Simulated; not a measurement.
```yaml
crystal:
  lattice:
    - [3.00767, 0.00000, 0.00000]
    - [-1.50383, 2.60472, 0.00000]
    - [0.00000, 0.00000, 17.26103]
  atoms:
    - { symbol: Al, position: [0.00000, 0.00000, 0.30668] }
    - { symbol: Al, position: [0.66667, 0.33333, 0.64001] }
    - { symbol: Al, position: [0.33333, 0.66667, 0.97335] }
    - { symbol: Al, position: [0.66667, 0.33333, 0.14039] }
    - { symbol: Al, position: [0.33333, 0.66667, 0.47372] }
    - { symbol: Al, position: [0.00000, 0.00000, 0.80706] }
    - { symbol: O, position: [0.00000, 0.00000, 0.19359] }
    - { symbol: O, position: [0.66667, 0.33333, 0.52692] }
    - { symbol: O, position: [0.33333, 0.66667, 0.86026] }
    - { symbol: O, position: [0.33333, 0.66667, 0.08454] }
    - { symbol: O, position: [0.00000, 0.00000, 0.41787] }
    - { symbol: O, position: [0.66667, 0.33333, 0.75120] }
    - { symbol: O, position: [0.66667, 0.33333, 0.30514] }
    - { symbol: O, position: [0.33333, 0.66667, 0.63847] }
    - { symbol: O, position: [0.00000, 0.00000, 0.97180] }
```

Space group R3m; a structure from a database of computed crystals, not necessarily the ambient phase; computed pressure about 2 GPa in this cell.

Computed with Kohn-Sham DFT of a periodic cell, PBEsol, built-in PAW.

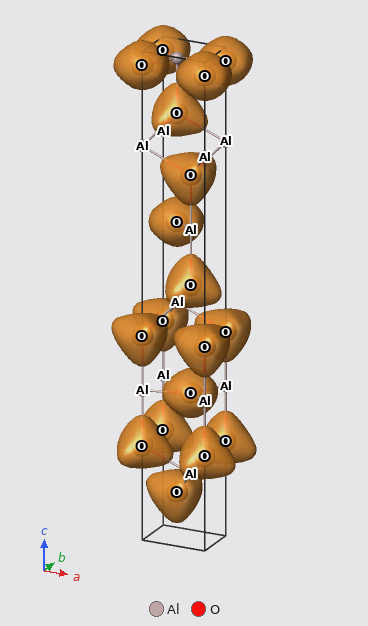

Al₂O₃. Isosurface of the electron localisation function at 0.7 (orange), seen slightly off an axis. Only the valence region is drawn (cores and ρ < 0.01 e/Å³ removed). Sticks mark near contacts.

In a PAW calculation such maps are meaningful between the atoms, not at the nuclei.

Question: Where are the electrons localised?

Answer: At this value the surface marks out nine regions on O in which the atom's valence shell and bonds are merged, counted in one cell of 15 atoms. Regions shared between cells count once. Along the contacts the grid gives the following. Al–O (1.74 Å): the ELF peaks at about 0.85 in the valence shell of O, 0.7 Å from its nucleus, and is about 0.85 at the midpoint. Al–O (1.92 Å): the ELF peaks at about 0.85 in the valence shell of O, 0.7 Å from its nucleus, and is about 0.80 at the midpoint.

Question: Metal or insulator at this level of theory?

Answer: It is gapped, with a Kohn–Sham gap of 4.1 eV on the k-point mesh, an upper bound to the gap of this method.

Time and hardware: the PBEsol cell relaxation behind this (5 atoms in its input) took 17 s (wall time) on 2 threads of Intel Xeon 6975P-C (Granite Rapids), with a peak memory of 0.48 GiB. Launch command: `dft run input.yaml --threads 2 --pin off --max-ram 5632MiB --backend cpu --events-out ev --progress --plain --runs-dir out`. The host was shared with other jobs. The program was a development build.
